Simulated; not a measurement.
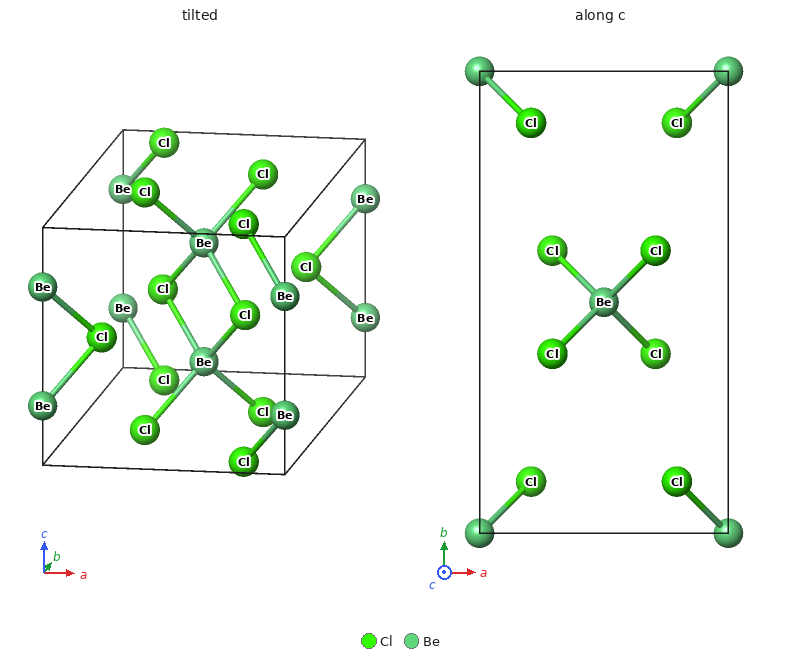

The figure gives a ball-and-stick picture of the atoms, viewed slightly off an axis and along the c axis. The frame is the conventional unit cell; atoms at its boundary are shown with their periodic copies. Cell: a = 5.27 Å, b = 9.78 Å, c = 5.21 Å, α = 90.00°, β = 90.00°, γ = 90.00°.

Shown is a structure as deposited in the Crystallography Open Database, scaled to 99.2 % of the listed volume, as it stood before any relaxation. It went into a calculation with the program.

### Describe the crystal.

It has the composition BeCl$_{2}$. The structure has Ibam (No. 72) symmetry and a body-centred orthorhombic lattice. Counting shared atoms by their share gives 4 Be, 8 Cl, or 12 atoms. Each Cl atom is coordinated by two Be in a bent arrangement at about 2.0 Å. Each Be atom has four Cl in a distorted tetrahedral arrangement at about 2.0 Å around it. The bonds build BeCl2 chains along [001].

The calculation used DFT, PAW plane waves, PBE, with a cutoff energy of 420 eV, k-points about 0.26 Å⁻¹ apart, Fermi-Dirac smearing of 0.1 eV, no spin polarisation.

### Metal or not?

An insulator at this level, with a gap of 6.57 eV on the k-mesh.

### State the Bader charges by element.

Be +1.68 e; Cl -0.84 e.

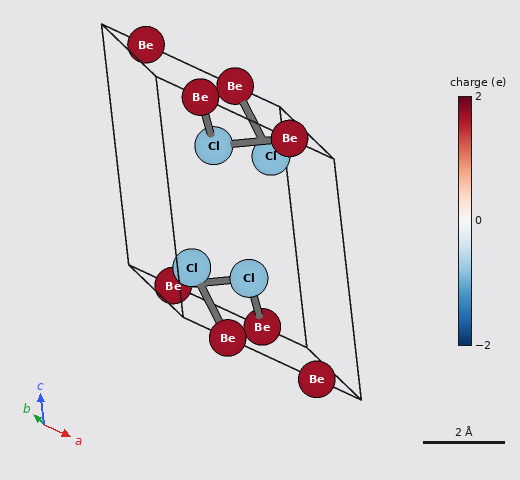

The atoms coloured by those charges. The run's cell of 6 atoms is drawn, so axes and origin can differ from the first picture.

### Does the calculation find this structure at rest?

No. The largest force is 0.12 eV/Å, on Cl. The pressure is 1.7 GPa, so the cell would expand.

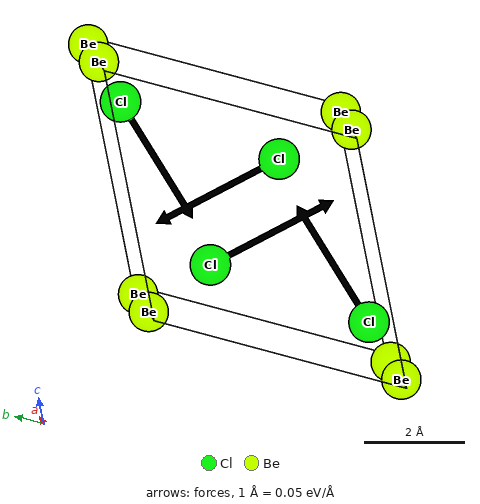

The forces as arrows. The run's cell of 6 atoms is drawn, so axes and origin can differ from the first picture.

Time and hardware: the run behind this (6 atoms in its input) needed 68 s of wall time on one thread (processor not recorded). The program was a development build.
